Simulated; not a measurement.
# Geometry relaxation, with input and output: AlN (part 1 of 3)

System: AlN (slab, 32 atoms in the cell).
Method: DFT PBE+D3(BJ), scalar-relativistic, plane waves, PAW, no spin polarisation.

The structure derives from an entry of the Crystallography Open Database. The input holds or restrains some coordinates. It belongs to a series of runs on one base structure; here: clean slab, lower half held.

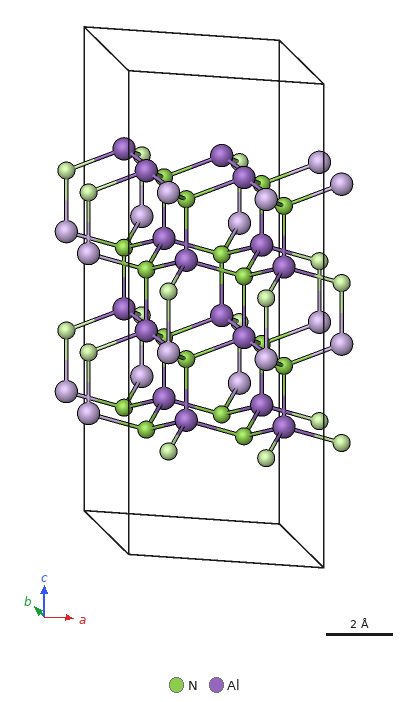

**Figure 1.** The input geometry (ball-and-stick view of the cell of the calculation, with the vacuum cut short, seen slightly off an axis; neighbours outside the cell are drawn fainter). An atom can appear more than once, as a periodic image. Near neighbours in the periodic cell (some may lie outside the picture): N has 3 Al at 1.89 Å; Al has 4 N at 1.89 to 1.90 Å; N has 4 Al at 1.89 to 1.90 Å; Al has 3 N at 1.89 Å.

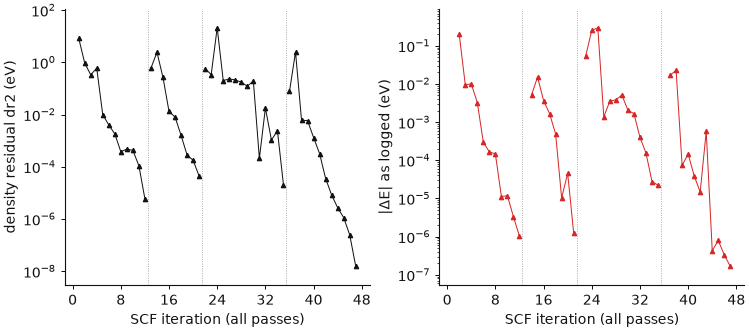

**Figure 2.** Convergence of the self-consistent field: density residual dr2 and size of the energy change against the SCF iteration. The dotted lines part the SCF passes of the relaxation: geometry steps, rejected trials and re-solves on a re-selected basis. The passes take 12, 9, 14 and 12 iterations.

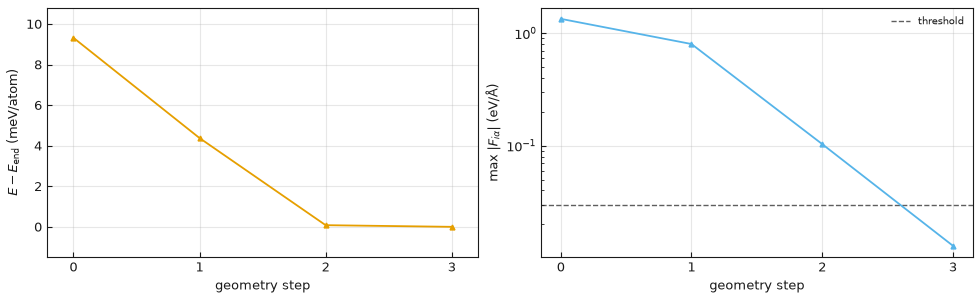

**Figure 3.** Progress of the restrained relaxation, step by step (the first geometry is step 0 here and step 1 in the log).

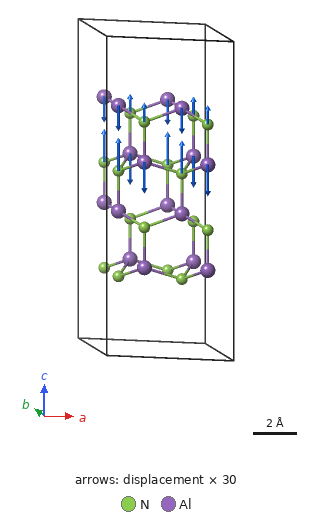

**Figure 4.** The starting structure with the displacements as blue arrows, magnified 30 times (ball-and-stick view of the cell of the calculation, with the vacuum cut short, seen slightly off an axis). The energy falls by 9.3 meV per atom in 3 geometry steps. Largest force component left free by the constraints: 1.3 eV/Å at the start, 0.013 eV/Å at the end. The largest moves, 0.052 Å, are those of N17, N18, N19 and N20. By element the largest moves are N 0.052 Å, Al 0.050 Å. The lattice vectors keep their values. Among the contacts that change: Al21–N25 1.901 → 1.981 Å, Al13–N17 1.901 → 1.954 Å, N17–Al21 1.889 → 1.860 Å, N25–Al29 1.889 → 1.868 Å. Among the angles that change: N18–Al24–N28 108.1° → 105.1°, Al15–N19–Al21 108.1° → 105.1°, Al23–N27–Al29 108.1° → 106.1°. (Atoms are counted from 1 in the order of the input.)

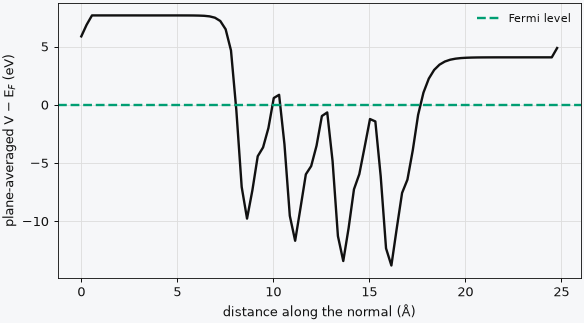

**Figure 5.** Plane average of the electrostatic potential energy of an electron across the cell, from the Fermi level. The vacuum level lies 4.08 eV above the Fermi level on the upper side and 7.68 eV on the lower.

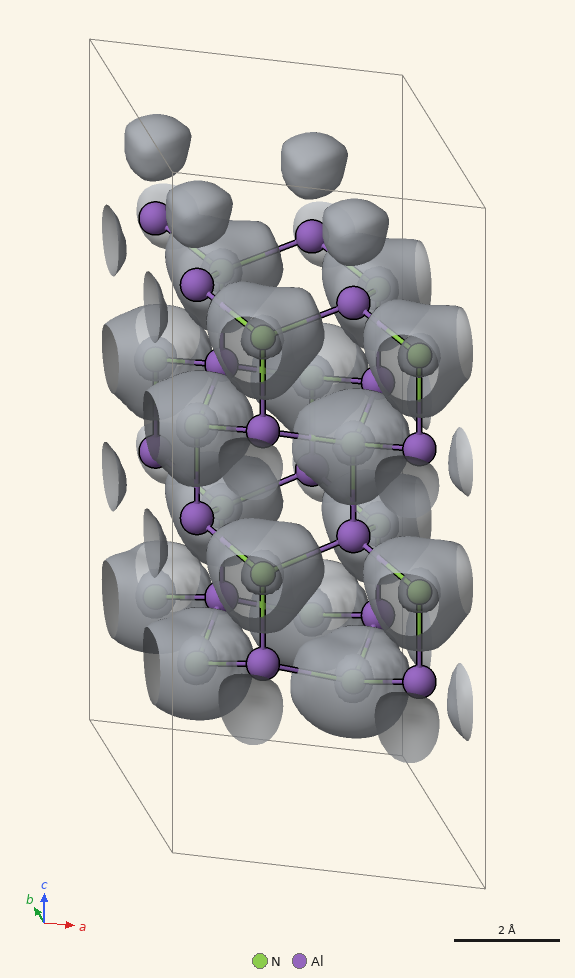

**Figure 6.** Isosurface of the ELF at 0.65 (grey), seen at an oblique angle. Only the valence region is drawn (cores and ρ < 0.01 e/Å³ removed). Sticks mark near contacts. Values along some short contacts: Al–N (1.86 Å): the ELF is about 0.85 at the midpoint. Al–N (1.90 Å): the ELF is about 0.85 at the midpoint. The fields are those of the smooth PAW valence density.

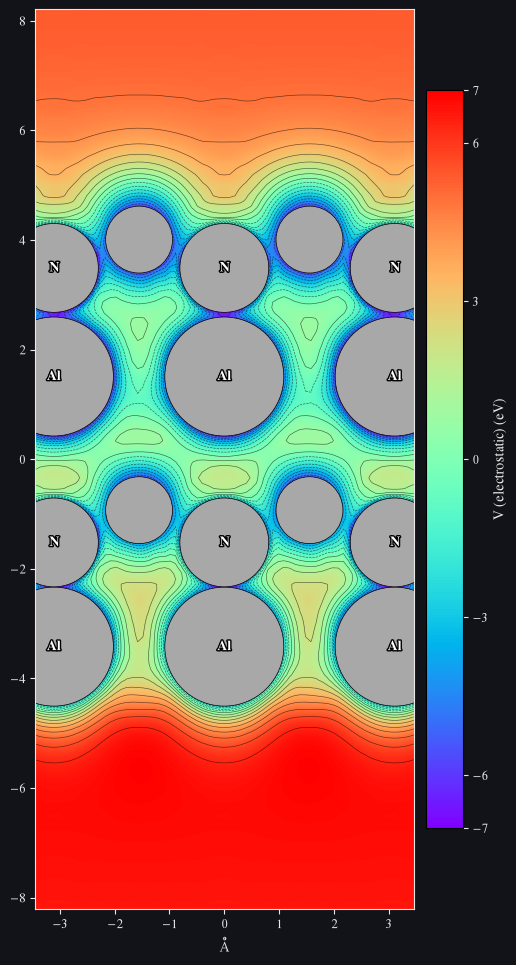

**Figure 7.** Electrostatic potential energy of an electron on the (100) plane of the calculation cell, a cut from vacuum to vacuum. Grey discs, where drawn, cover atomic cores. Atoms in the plane: Al and N.

The input and output of the run follow.

**The input**
```yaml
crystal:
  lattice:
    - [6.2188310357, 0.0, 0.0]
    - [-3.1094155179, 5.3856656588, 0.0]
    - [0.0, 0.0, 25.0562460798]
  atoms:
    - { symbol: "N", position: [0.1666666667, 0.3333333333, 0.3392367705] }
    - { symbol: "N", position: [0.1666666667, 0.8333333333, 0.3392367705] }
    - { symbol: "N", position: [0.6666666667, 0.3333333333, 0.3392367705] }
    - { symbol: "N", position: [0.6666666667, 0.8333333333, 0.3392367705] }
    - { symbol: Al, position: [0.3333333333, 0.1666666667, 0.3627067361] }
    - { symbol: Al, position: [0.3333333333, 0.6666666667, 0.3627067361] }
    - { symbol: Al, position: [0.8333333333, 0.1666666667, 0.3627067361] }
    - { symbol: Al, position: [0.8333333333, 0.6666666667, 0.3627067361] }
    - { symbol: "N", position: [0.3333333333, 0.1666666667, 0.4385889349] }
    - { symbol: "N", position: [0.3333333333, 0.6666666667, 0.4385889349] }
    - { symbol: "N", position: [0.8333333333, 0.1666666667, 0.4385889349] }
    - { symbol: "N", position: [0.8333333333, 0.6666666667, 0.4385889349] }
    - { symbol: Al, position: [0.1666666667, 0.3333333333, 0.4620589006] }
    - { symbol: Al, position: [0.1666666667, 0.8333333333, 0.4620589006] }
    - { symbol: Al, position: [0.6666666667, 0.3333333333, 0.4620589006] }
    - { symbol: Al, position: [0.6666666667, 0.8333333333, 0.4620589006] }
    - { symbol: "N", position: [0.1666666667, 0.3333333333, 0.5379410994] }
    - { symbol: "N", position: [0.1666666667, 0.8333333333, 0.5379410994] }
    - { symbol: "N", position: [0.6666666667, 0.3333333333, 0.5379410994] }
    - { symbol: "N", position: [0.6666666667, 0.8333333333, 0.5379410994] }
    - { symbol: Al, position: [0.3333333333, 0.1666666667, 0.5614110651] }
    - { symbol: Al, position: [0.3333333333, 0.6666666667, 0.5614110651] }
    - { symbol: Al, position: [0.8333333333, 0.1666666667, 0.5614110651] }
    - { symbol: Al, position: [0.8333333333, 0.6666666667, 0.5614110651] }
    - { symbol: "N", position: [0.3333333333, 0.1666666667, 0.6372932639] }
    - { symbol: "N", position: [0.3333333333, 0.6666666667, 0.6372932639] }
    - { symbol: "N", position: [0.8333333333, 0.1666666667, 0.6372932639] }
    - { symbol: "N", position: [0.8333333333, 0.6666666667, 0.6372932639] }
    - { symbol: Al, position: [0.1666666667, 0.3333333333, 0.6607632295] }
    - { symbol: Al, position: [0.1666666667, 0.8333333333, 0.6607632295] }
    - { symbol: Al, position: [0.6666666667, 0.3333333333, 0.6607632295] }
    - { symbol: Al, position: [0.6666666667, 0.8333333333, 0.6607632295] }
basis:
  ecutwfc: 420
kpoints:
  mp_grid: { grid: [6, 6, 1] }
hamiltonian:
  xc: pbe
  dispersion: d3bj
scf:
  occupations: { method: gaussian, width: 0.05 }
output:
  forces: true
  eigenvalues: true
  write_density: true
  write_potential: true
  elf: true
  volumetric_format: npy
relax:
  adjacent_minimum: "off"
  f_tol: 0.03
  max_steps: 70
  constraints: [{ sites: [0, 1, 2, 3, 4, 5, 6, 7, 8, 9, 10, 11, 12, 13, 14, 15] }]
efield:
  axis: 3
  dipole_correction: true
  ramp_width: 0.04
```

Launch command:
```bash
dft run input.yaml --threads 4 --pin off --max-ram 10240MiB --backend cpu --events-out ev --progress --plain --runs-dir out
```

**Output**
```
Engine: dft, aarch64-unknown-linux-gnu
Pseudopotentials: kind: paw
Pseudopotential: N, paw, valence charge 5, recommended cutoff 420 eV (normal), N.paw
Pseudopotential: Al, paw, valence charge 3, recommended cutoff 420 eV (normal), Al.paw
Functional definition: PBE
  parameter kappa = 0.804
  parameter beta = 0.06672455060314922
  exchange = pbe_x(kappa = kappa, mu = beta*pi^2/3)
  correlation = pbe_c(beta = beta)
Crystal: 32 atoms, lattice volume = 839.197 Å³
Basis set: ecut = 420 eV, 16445 PW (Γ), exchange–correlation on 90×90×360 points (8 copies of the dense FFT grid, shifted against one another)
Bands: 96, of which v1, the nominal top of the filled ones, is band 64 counted from 1 (63 counted from 0)
Symmetry: 24 space group operations
Space group: P3m1 (ITA 156), of the structure as read, at distance tolerance 9.4e-5 Å
k-points: 7 of 36 (time reversal used)
Non-local potential: N, projectors of the file, l = 0: 2, l = 1: 2, l = 2: 1
Non-local potential: Al, projectors of the file, l = 0: 2, l = 1: 2, l = 2: 1
PAW form: soft (Blöchl's): semilocal exchange-correlation on the pseudo side does not see the compensation charge
PAW one-centre angular grid: N, 110 points (default); XC on 64 Gauss nodes
PAW one-centre angular grid: Al, 110 points (default); XC on 64 Gauss nodes
Initial density: superposition of atomic densities (neutral atoms: chi_scale 0, normalization atom), corrected by the library's trained network
Initial wavefunctions: pseudopotential atomic-orbital guess
Functional: x = pbe(κ = 0.804, μ = 0.2195149727645171), c = pbe(β = 0.06672455060314922)
SCF iter   1: F=—  HF=-14779.384760 eV  |F-HF|=—  |Δ(HF+E_count)|=         —  Δρ=7.77e-3  dr2=8.54e0  ethr=1.77e-3  p=0.561 e·Å  D=1.21e-1 V/Å  ΔV_dip=-3.03 eV  dr2_dipole=5.29e0  V_vac-E_F(+/−)=4.29/7.32 eV  ⟨swp⟩=11.3  Hψ=4476  notcnv=0  defer=95
efield: sawtooth ramp at fractional position 0.9800 (placed from the atoms, in the widest stretch of the axis that holds none; the zero of the levels goes with the place), width 0.0400; the density the first Hamiltonian is built on has a dipole p = 0.561 e·Å; the dipole correction subtracts the counter field D = 1.21e-1 V/Å, which shifts the + side's vacuum level by -3.03 eV against the − side's; the planar-averaged density in the ramp window peaks in size at 2.9e-5 e/Å³
preconditioner: auto → LDOS  [metal: Δε(μ)=0.008 eV  Ē_g=11.624 eV  σ=0.050 eV  W_gap=0.09  n_scr=92 (ndim 8)  ℏωp=14.5 eV  f_vac=0.521  D(μ)=24.69/eV (n_scr^D=162)  β→1.0]
SCF iter   2: F=—  HF=-14779.186173 eV  |F-HF|=—  |Δ(HF+E_count)|=   1.99e-1  Δρ=5.93e-3  dr2=9.43e-1  ethr=1.77e-3  p=0.570 e·Å  D=1.23e-1 V/Å  ΔV_dip=-3.08 eV  dr2_dipole=5.86e-1  V_vac-E_F(+/−)=4.31/7.39 eV  ⟨swp⟩=2.0  Hψ=797  notcnv=0  defer=131
SCF iter   3: F=—  HF=-14779.176607 eV  |F-HF|=—  |Δ(HF+E_count)|=   9.57e-3  Δρ=4.06e-3  dr2=3.34e-1  ethr=7.37e-4  p=0.601 e·Å  D=1.30e-1 V/Å  ΔV_dip=-3.25 eV  dr2_dipole=1.62e-1  V_vac-E_F(+/−)=4.29/7.54 eV  ⟨swp⟩=1.6  Hψ=530  notcnv=0  defer=160
SCF iter   4: F=—  HF=-14779.166571 eV  |F-HF|=—  |Δ(HF+E_count)|=   1.00e-2  Δρ=1.97e-3  dr2=5.91e-1  ethr=2.61e-4  p=0.606 e·Å  D=1.31e-1 V/Å  ΔV_dip=-3.27 eV  dr2_dipole=3.46e-1  V_vac-E_F(+/−)=4.28/7.56 eV  ⟨swp⟩=1.7  Hψ=705  notcnv=0  defer=169
SCF iter   5: F=—  HF=-14779.163311 eV  |F-HF|=—  |Δ(HF+E_count)|=   3.26e-3  Δρ=6.92e-4  dr2=9.83e-3  ethr=2.61e-4  p=0.601 e·Å  D=1.30e-1 V/Å  ΔV_dip=-3.25 eV  dr2_dipole=4.46e-3  V_vac-E_F(+/−)=4.30/7.55 eV  ⟨swp⟩=2.0  Hψ=598  notcnv=0  defer=164
SCF iter   6: F=—  HF=-14779.163016 eV  |F-HF|=—  |Δ(HF+E_count)|=   2.95e-4  Δρ=2.96e-4  dr2=3.98e-3  ethr=7.68e-6  p=0.606 e·Å  D=1.31e-1 V/Å  ΔV_dip=-3.27 eV  dr2_dipole=8.83e-4  V_vac-E_F(+/−)=4.30/7.57 eV  ⟨swp⟩=2.0  Hψ=811  notcnv=0  defer=164
SCF iter   7: F=—  HF=-14779.162850 eV  |F-HF|=—  |Δ(HF+E_count)|=   1.66e-4  Δρ=2.16e-4  dr2=1.82e-3  ethr=3.11e-6  p=0.607 e·Å  D=1.31e-1 V/Å  ΔV_dip=-3.28 eV  dr2_dipole=3.65e-4  V_vac-E_F(+/−)=4.30/7.58 eV  ⟨swp⟩=1.4  Hψ=540  notcnv=0  defer=164
SCF iter   8: F=—  HF=-14779.162997 eV  |F-HF|=—  |Δ(HF+E_count)|=   1.46e-4  Δρ=1.27e-4  dr2=3.77e-4  ethr=1.42e-6  p=0.609 e·Å  D=1.31e-1 V/Å  ΔV_dip=-3.29 eV  dr2_dipole=7.07e-5  V_vac-E_F(+/−)=4.30/7.59 eV  ⟨swp⟩=2.0  Hψ=823  notcnv=0  defer=164
SCF iter   9: F=—  HF=-14779.163008 eV  |F-HF|=—  |Δ(HF+E_count)|=   1.12e-5  Δρ=1.14e-4  dr2=4.73e-4  ethr=2.94e-7  p=0.610 e·Å  D=1.31e-1 V/Å  ΔV_dip=-3.29 eV  dr2_dipole=2.38e-4  V_vac-E_F(+/−)=4.29/7.59 eV  ⟨swp⟩=2.6  Hψ=904  notcnv=0  defer=164
SCF iter  10: F=—  HF=-14779.162996 eV  |F-HF|=—  |Δ(HF+E_count)|=   1.18e-5  Δρ=8.78e-5  dr2=4.24e-4  ethr=2.94e-7  p=0.610 e·Å  D=1.32e-1 V/Å  ΔV_dip=-3.30 eV  dr2_dipole=2.38e-4  V_vac-E_F(+/−)=4.29/7.59 eV  ⟨swp⟩=1.1  Hψ=512  notcnv=0  defer=164
SCF iter  11: F=—  HF=-14779.162993 eV  |F-HF|=—  |Δ(HF+E_count)|=   3.30e-6  Δρ=4.16e-5  dr2=1.09e-4  ethr=2.94e-7  p=0.610 e·Å  D=1.32e-1 V/Å  ΔV_dip=-3.30 eV  dr2_dipole=5.73e-5  V_vac-E_F(+/−)=4.29/7.59 eV  ⟨swp⟩=1.0  Hψ=532  notcnv=0  defer=164
SCF iter  12: F=-14779.162987 eV  HF=-14779.162994 eV  |F-HF|=6.96e-6  |Δ(HF+E_count)|=   1.02e-6  Δρ=1.06e-5  dr2=5.85e-6  ethr=1.76e-8  p=0.610 e·Å  D=1.32e-1 V/Å  ΔV_dip=-3.30 eV  dr2_dipole=2.11e-6  V_vac-E_F(+/−)=4.29/7.59 eV  ⟨swp⟩=30.7  Hψ=9027  notcnv=0
SCF 1 converged in 12 iterations: F = -14779.162987 eV  dr2 = 5.85e-6
  greatest PAW one-centre occupation: 0.801 electrons in one spin orbital (limit 2), on the N atom at site 3 (counted from 0), in its partial waves of l = 0
relax step   1: F+E_penalty+E_count = -14779.16298676 eV  Δ(F+E_penalty+E_count) = +0.000e0 eV  max|allowed force component| = 1.344e0 eV/Å  Δτ_max = 0.0000 Å  (12 SCF iters, dr2 threshold 2.25e-5 eV, accepted)
Initial density: handed on by an earlier stage of this run
Initial wavefunctions: those handed on with the density
iter 1 solved again at ethr=4.70e-4 eV; its pass at ethr=3.10e-3 eV (dr2=6.01e-1 eV) is discarded
```

Cost: a run of the PBE+D3(BJ) relaxation behind this (32 atoms in its input) took 59 s of wall time on 4 threads of Intel Xeon Platinum 8488C (Sapphire Rapids), with a peak memory of 2 GiB. The host was shared with other jobs. The program was a development build.
